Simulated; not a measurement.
Start from this file.

```xyz
8
Lattice="3.1302 0.0000 0.0000 -1.5651 2.7109 0.0000 0.0000 0.0000 12.0360" Properties=species:S:1:pos:R:3 pbc="T T T"
Al    1.5651    0.9036    6.5697
Al    1.5651    0.9036    1.5517
Al    0.0000    1.8072    9.0787
Al    0.0000    1.8072    4.0607
N     1.5651    0.9036    8.4843
N     1.5651    0.9036    3.4663
N     0.0000    1.8072    0.9573
N     0.0000    1.8072    5.9753
```

Work out the structure from the coordinates.

Answer. Its composition is AlN. The atoms follow space group P3m1 (No. 156); the Bravais lattice is primitive hexagonal. The cell has 8 atoms, namely 4 Al, 4 N. Coordination numbers (contacts within bonding distance): Al 3 to 4 (mean 3.8) and N 3 to 4 (mean 3.8). The contacts within bonding distance build AlN layers parallel to (001).

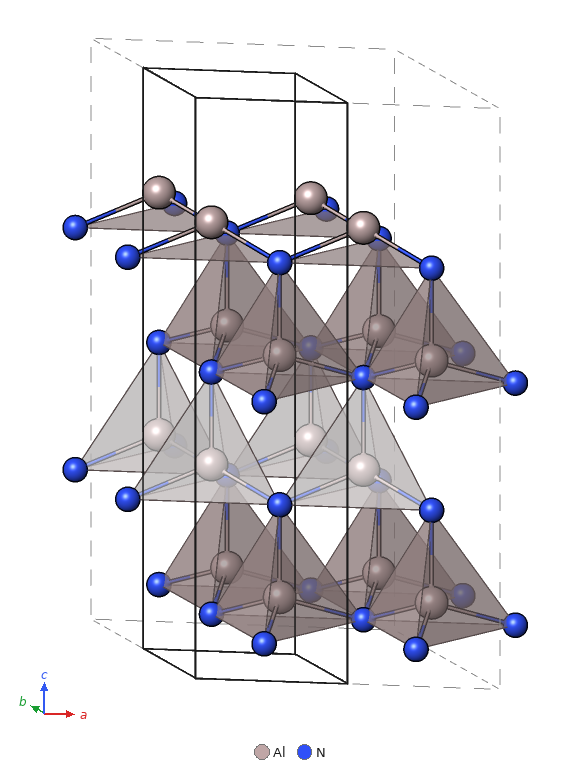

Polyhedral representation of a periodic structure, projected slightly off an axis. A 2×2×1 array of cells is drawn; the conventional unit cell has the solid edges. Some atoms of the next cells are drawn as well.

Provenance: a structure as deposited in the Crystallography Open Database. The crystal was then opened or pressed together across a cut. It went into a calculation with the program.

At this level of theory the run's own cell isn't at rest (forces up to 2.4 eV/Å), so its distances can differ from those at equilibrium, the more so the softer the solid.

A run of the PBE single point behind this (8 atoms in its input) needed 2 s of wall time on 2 threads of Intel Xeon Platinum 8581C (Emerald Rapids), with a peak memory of 0.4 GiB. Command: `dft run input.yaml --threads 2 --pin off --max-ram 5120MiB --backend cpu --events-out ev --progress --plain --runs-dir out`. The host was shared with other jobs. The program was a development build.
